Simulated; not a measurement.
## Run report: Ga8CuN8, single-point calculation (part 2 of 2)

Continued. System: Ga8CuN8 (slab, 17 atoms in the cell). Method: DFT PBE+D3(BJ), scalar-relativistic, plane waves, PAW, PAW set soft_1, spin-polarised; cutoff 420 eV, 6×6×1 k-mesh, Gaussian smearing of 0.05 eV, collinear spins. The structure derives from a Materials Project entry.

Output, continued
```
Levels:          The Fermi level and band energies are counted from a zero that moves with the ramp; work functions are not
--- Per-component energies (eV) ---
  E_band       = -2362.543308
  E_kinetic    = 2156.259567
  E_local      = -125591.092017  (includes V_loc(G=0)·N_el)
  E_nonlocal   = 466.706369
  E_hartree    = 62964.642418
  E_xc         = -1032.846972
  E_vxc        = -1115.178005  (∫ρ·V_xc dr)
  E_paw        = -18807.178038  (= ΣΔE_a)
  E_vpaw       = -4225.430936  (= ΣTr[D̂ρ^β])
  E_aug_tail   = 0.006272  (compensation charges beyond the density's cutoff)
  E_efield     = 0.033731  (sawtooth field / dipole correction)
  E_vefield    = 16.905285  (∫n·V_field dr)
  E_ewald      = 39886.943554
  E_disp       = -2.557138  (pairwise vdW)
  E_smearing   = -0.004706  (= −TS)
  E_closure    = 0.000000  (closes the sum)
  Σ components = -39959.086959   (vs F -39959.086959, Δ=0.00e0)
--- Forces (eV/Å), atoms counted from 1 ---
  atom   1  N     -0.00422315    -0.00020603     2.71196486
  atom   2  N     -0.00187185    -0.00255635     2.73366394
  atom   3  N      0.00277634     0.00237316     2.73200803
  atom   4  N      0.00258074     0.00005232     2.73115040
  atom   5  Ga     0.00901722    -0.01727057    -2.69572029
  atom   6  Ga    -0.01640595     0.01492228    -2.69674948
  atom   7  Ga    -0.00827138     0.00033809    -2.71703137
  atom   8  Ga     0.01416174     0.00294854    -2.69979321
  atom   9  N      0.01729138    -0.12535021    -0.32705238
  atom  10  N     -0.11008041     0.07798425    -0.32333594
  atom  11  N     -0.00736884    -0.00336150    -0.22079133
  atom  12  N      0.09630766     0.04997825    -0.31156718
  atom  13  Ga    -0.00987656     0.01880898     0.20432267
  atom  14  Ga     0.00735461    -0.01402132     0.76790959
  atom  15  Ga     0.00797800    -0.00442757     0.25267564
  atom  16  Ga    -0.02052958    -0.00274874     0.24288034
  atom  17  Cu     0.02116130     0.00253605    -0.38452422
  max |Σ_I F_I| component: 1.01e-5 eV/Å
--- Band table (eV; the first three rows and the last of 40) ---
  k-point 0 ↑: bands = ["-111.4923", "-68.9661", "-68.9121", "-68.9092", "-18.5215", "-17.8691", "-17.8587", "-17.8494", "-16.5067", "-16.5064", "-16.4083", "-16.4058", "-16.3806", "-16.3561", "-16.3529", "-16.3424", "-16.2703", "-16.2576", "-16.2549", "-16.1962", "-16.1946", "-16.1941", "-16.1655", "-16.1650", "-15.9047", "-15.6442", "-15.6416", "-15.6378", "-15.5817", "-14.6786", "-14.6779", "-14.6778", "-14.6763", "-14.6752", "-14.6228", "-14.6224", "-14.6202", "-14.5902", "-14.5884", "-14.5866", "-14.5112", "-14.5111", "-14.3889", "-14.3859", "-14.3856", "-14.3836", "-14.3809", "-14.3719", "-14.0805", "-12.6152", "-12.6115", "-12.6068", "-9.3021", "-9.2952", "-9.2872", "-6.8575", "-6.8497", "-6.8465", "-6.8413", "-5.2659", "-5.2634", "-5.2529", "-3.9567", "-3.8970", "-3.8728", "-3.7402", "-3.4434", "-3.4424", "-2.4942", "-2.4922", "-2.4905", "-2.1643", "-2.1088", "-2.1074", "-1.9372", "-1.9134", "-1.9021", "-1.8824", "-1.8764", "-1.8032", "-1.0972", "-1.0971", "-0.3104", "0.7777", "0.8011", "0.8050", "1.4433", "1.5470", "1.7694", "1.7896", "2.5566", "2.8482", "2.8995", "2.9121", "3.1712", "3.3691", "3.7016", "4.1081", "4.7621"]
  k-point 1 ↑: bands = ["-111.4923", "-68.9661", "-68.9121", "-68.9092", "-18.4668", "-17.8909", "-17.8525", "-17.8505", "-16.5087", "-16.4868", "-16.4221", "-16.4191", "-16.3779", "-16.3566", "-16.3521", "-16.3483", "-16.2734", "-16.2631", "-16.2569", "-16.2107", "-16.1996", "-16.1976", "-16.1768", "-16.1708", "-15.8675", "-15.6437", "-15.6369", "-15.6335", "-15.5512", "-14.7095", "-14.6834", "-14.6736", "-14.6723", "-14.6694", "-14.6303", "-14.6289", "-14.6234", "-14.6218", "-14.5832", "-14.5830", "-14.5164", "-14.5079", "-14.4803", "-14.4012", "-14.4005", "-14.3972", "-14.3784", "-14.3758", "-14.0231", "-12.7776", "-12.6123", "-12.6086", "-9.1493", "-9.1460", "-8.9233", "-6.7403", "-6.7188", "-6.7155", "-6.5584", "-5.5654", "-5.5595", "-5.1552", "-4.1919", "-4.1328", "-3.9334", "-3.9179", "-3.5876", "-3.5413", "-2.8552", "-2.8545", "-2.4102", "-2.1895", "-2.0492", "-2.0240", "-1.9314", "-1.9104", "-1.8986", "-1.8804", "-1.8715", "-1.7443", "-1.6059", "-1.2053", "0.0175", "0.9291", "0.9471", "0.9730", "1.5760", "1.7734", "1.8550", "1.9332", "2.6855", "2.8267", "2.9701", "3.0420", "3.1921", "3.4279", "3.9188", "4.4170", "4.8484"]
  k-point 2 ↑: bands = ["-111.4922", "-68.9661", "-68.9121", "-68.9092", "-18.3215", "-17.9820", "-17.8400", "-17.8395", "-16.5077", "-16.4560", "-16.4526", "-16.4282", "-16.4003", "-16.3596", "-16.3414", "-16.3333", "-16.2846", "-16.2809", "-16.2701", "-16.2491", "-16.2106", "-16.2049", "-16.1880", "-16.1797", "-15.7794", "-15.6550", "-15.6257", "-15.6224", "-15.4523", "-14.9662", "-14.6877", "-14.6655", "-14.6641", "-14.6571", "-14.6503", "-14.6455", "-14.6439", "-14.6241", "-14.5727", "-14.5723", "-14.5387", "-14.5290", "-14.4950", "-14.4331", "-14.4324", "-14.4294", "-14.3721", "-14.3703", "-13.8493", "-13.1581", "-12.6113", "-12.6077", "-8.7819", "-8.7793", "-7.9721", "-6.4498", "-6.4154", "-6.4127", "-6.1922", "-6.1870", "-5.9720", "-5.3069", "-4.8582", "-4.5182", "-3.9831", "-3.9639", "-3.9597", "-3.5068", "-3.4941", "-3.4730", "-2.5401", "-2.4341", "-2.1791", "-1.9782", "-1.9698", "-1.9278", "-1.9019", "-1.8928", "-1.8766", "-1.8632", "-1.6288", "-1.4874", "0.5476", "1.0993", "1.2159", "1.2376", "1.6538", "1.9667", "2.1231", "2.2437", "2.7949", "3.0583", "3.1249", "3.2970", "3.7124", "3.9339", "4.1791", "4.7375", "4.8753"]
  k-point 19 ↓: bands = ["-111.5218", "-68.9687", "-68.9352", "-68.9312", "-18.1382", "-18.1143", "-17.8318", "-17.8144", "-16.4944", "-16.4832", "-16.4680", "-16.4180", "-16.3696", "-16.3565", "-16.3351", "-16.3278", "-16.3143", "-16.2991", "-16.2861", "-16.2556", "-16.2168", "-16.2096", "-16.1896", "-16.1824", "-15.6936", "-15.6890", "-15.6155", "-15.6114", "-15.2628", "-15.2443", "-14.6768", "-14.6751", "-14.6593", "-14.6590", "-14.6547", "-14.6494", "-14.6342", "-14.6304", "-14.5662", "-14.5656", "-14.5427", "-14.5396", "-14.4693", "-14.4653", "-14.4498", "-14.4459", "-14.3676", "-14.3556", "-13.5499", "-13.5462", "-12.6041", "-12.6000", "-8.5291", "-8.5095", "-6.7408", "-6.7279", "-6.5896", "-6.5792", "-6.1850", "-6.1771", "-5.9448", "-5.9165", "-4.4308", "-4.4023", "-4.0623", "-4.0374", "-3.9283", "-3.9010", "-3.8772", "-3.8710", "-2.7275", "-2.6962", "-1.9217", "-1.9160", "-1.8422", "-1.8341", "-1.8151", "-1.7783", "-1.7691", "-1.7465", "-1.7454", "-0.9387", "0.8803", "1.0605", "1.3810", "1.3944", "1.9434", "2.2268", "2.2844", "2.5091", "3.1344", "3.4430", "3.4938", "3.7758", "3.8633", "4.3915", "4.5697", "4.7905", "5.0586"]
--- Löwdin populations: 17 sites ---
  site symbol       q [e]    m [muB]
     0      N      5.6222     0.0103
     1      N      5.6211     0.0144
     2      N      5.6214     0.0103
     3      N      5.6218     0.0056
     4     Ga     12.3439    -0.0018
     5     Ga     12.3455    -0.0022
     6     Ga     12.3430    -0.0018
     7     Ga     12.3432    -0.0013
     8      N      5.7793     0.0206
     9      N      5.7783     0.0356
    10      N      5.7839     0.0003
    11      N      5.7803     0.0126
    12     Ga     12.1364    -0.0002
    13     Ga     12.2169     0.0180
    14     Ga     12.1371     0.0000
    15     Ga     12.1397    -0.0000
    16     Cu     19.0032     0.7257
  spilling = 0.002350 (of n_electrons = 163.000000)
```

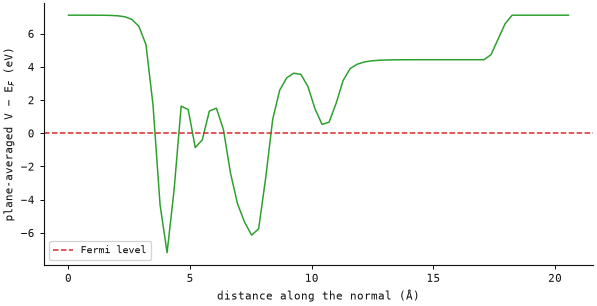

**Figure 1.** Plane average of the electrostatic potential energy of an electron across the cell, from the Fermi level. The vacuum level lies 4.42 eV above the Fermi level on the upper side and 7.11 eV on the lower.

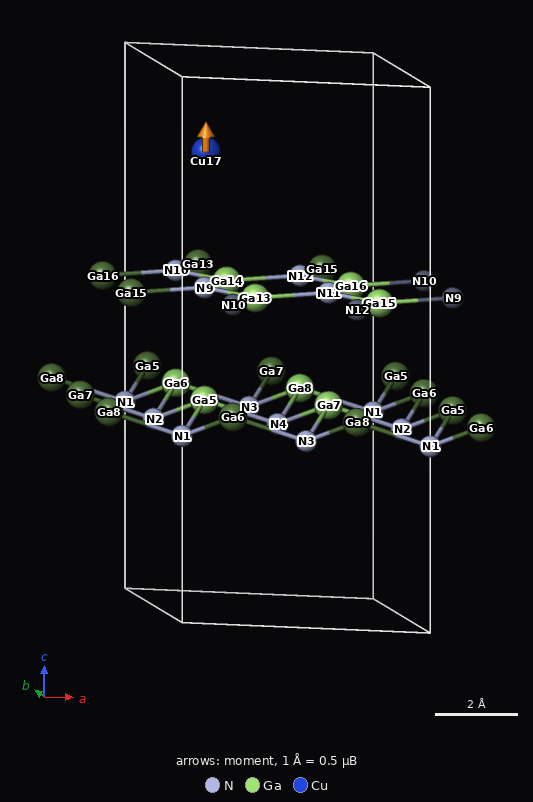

**Figure 2.** Magnetic moments of the sites as orange arrows (ball-and-stick view of the cell of the calculation, with the vacuum cut short, seen slightly off an axis; neighbours outside the cell are drawn fainter; atoms are numbered from 1 in the order of the input); small moments hardly show. The run is collinear, so the axis drawn is arbitrary. Site moments: Cu17 (0.39 μB). They are counted near the atoms and needn't add up to the moment of the cell.

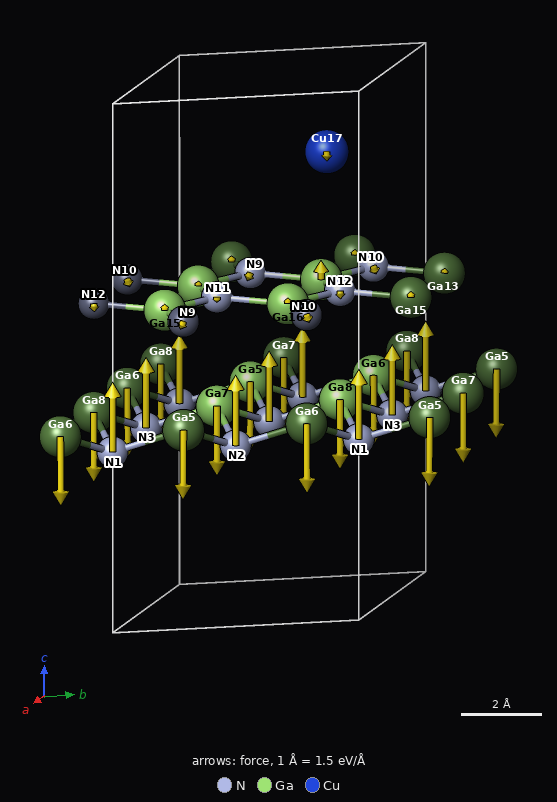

**Figure 3.** Forces on the atoms as yellow arrows (ball-and-stick view of the cell of the calculation, with the vacuum cut short, seen slightly off an axis; neighbours outside the cell are drawn fainter; atoms are numbered from 1 in the order of the input). The largest act on N2, N3, N4 (2.73 eV/Å); Ga7 (2.72 eV/Å); N1 (2.71 eV/Å); Ga5, Ga6, Ga8 (2.70 eV/Å). The geometry is not a stationary point of this energy.

This output came from the following input.

Input
```yaml
crystal:
  lattice:
    - [6.3894493824, 0.0, 0.0]
    - [-3.1947246912, 5.5334254814, 0.0]
    - [0.0, 0.0, 20.8382304314]
  atoms:
    - { symbol: "N", position: [0.0, 0.0, 0.191954879] }
    - { symbol: "N", position: [0.0, 0.5, 0.191954879] }
    - { symbol: "N", position: [0.5, 0.0, 0.191954879] }
    - { symbol: "N", position: [0.5, 0.5, 0.191954879] }
    - { symbol: Ga, position: [0.1666666667, 0.3333333333, 0.2232493043] }
    - { symbol: Ga, position: [0.1666666667, 0.8333333333, 0.2232493043] }
    - { symbol: Ga, position: [0.6666666667, 0.3333333333, 0.2232493043] }
    - { symbol: Ga, position: [0.6666666667, 0.8333333333, 0.2232493043] }
    - { symbol: "N", position: [0.1666666667, 0.3333333333, 0.3569511555] }
    - { symbol: "N", position: [0.1666666667, 0.8333333333, 0.3569511555] }
    - { symbol: "N", position: [0.6666666667, 0.3333333333, 0.3569511555] }
    - { symbol: "N", position: [0.6666666667, 0.8333333333, 0.3569511555] }
    - { symbol: Ga, position: [0.3333333333, 0.1666666667, 0.3535997815] }
    - { symbol: Ga, position: [0.3333333333, 0.6666666667, 0.3535997815] }
    - { symbol: Ga, position: [0.8333333333, 0.1666666667, 0.3535997815] }
    - { symbol: Ga, position: [0.8333333333, 0.6666666667, 0.3535997815] }
    - { symbol: Cu, position: [0.25, 0.6666666667, 0.5057161867], spin: 1.0 }
basis:
  ecutwfc: 420
kpoints:
  mp_grid: { grid: [6, 6, 1] }
hamiltonian:
  xc: pbe
  pseudopotentials: { kind: paw, paw: { folder: soft_1 } }
  dispersion: d3bj
scf:
  occupations: { method: gaussian, width: 0.05 }
output:
  forces: true
  eigenvalues: true
  populations: true
magnetization:
  spin_polarized: true
efield:
  axis: 3
  dipole_correction: true
  ramp_width: 0.04
```

Run as:
```bash
dft run input.yaml --threads 4 --pin off --max-ram 12288MiB --backend cpu --events-out ev --progress --plain --runs-dir out
```

Summary

| quantity | value |
| --- | --- |
| outcome | converged |
| electrons treated | 163 |
| free energy | −39959.0870 eV |
| work function, top face | 4.42 eV |
| work function, bottom face | 7.11 eV |
| Fermi energy | −1.166 eV |
| gap on the k-point mesh | none (metallic) |
| net moment of the cell | 0.85 μB |
| integrated absolute moment | 0.95 μB |
| work function (upper face) | 4.42 eV |
| largest force (length of the vector) | 2.734 eV/Å |
| hardware | 4 threads of Arm Neoverse V1, 24 GiB of memory available, shared host |
| wall time | 3.2 min (CPU time 13 min) |
| peak memory | 3.1 GiB |

Notes

Warnings of the run: no lower state was ruled out.
